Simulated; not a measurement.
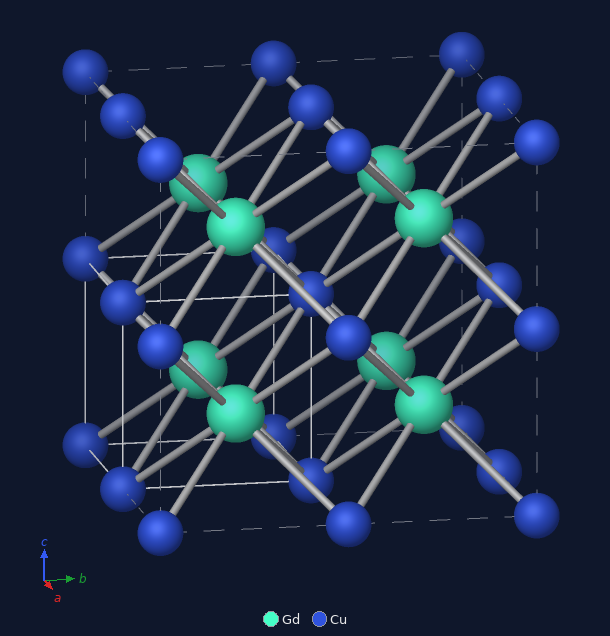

Crystal structure, ball-and-stick style, seen slightly off an axis. The structure is repeated 2×2×2 times; solid lines mark one conventional unit cell.

Notes on the structure:

Its composition is GdCu. The lattice is primitive cubic and the space group Pm-3m (No. 221). Among the common structure types it is caesium chloride (CsCl, B2) type. The cell comprises 1 formula unit: 1 Gd, 1 Cu. Gd sits among eight Cu in a cubic arrangement. Each Cu atom is coordinated by eight Gd in a cubic arrangement. The bonds build a three-dimensional framework.

The cell started as a structure as deposited in the Crystallography Open Database. The cell was then strained or its atoms displaced on purpose. A calculation with the program used it as input.

At this level of theory the cell isn't at rest (compressed, at 23 GPa), so its distances can differ from those at equilibrium, the more so the softer the solid.

Timing: the run behind this (2 atoms in its input) took 3 s of wall time on one thread of Arm Neoverse V2, with a peak memory of 0.33 GiB. The host was shared with other jobs. The program was a development build.
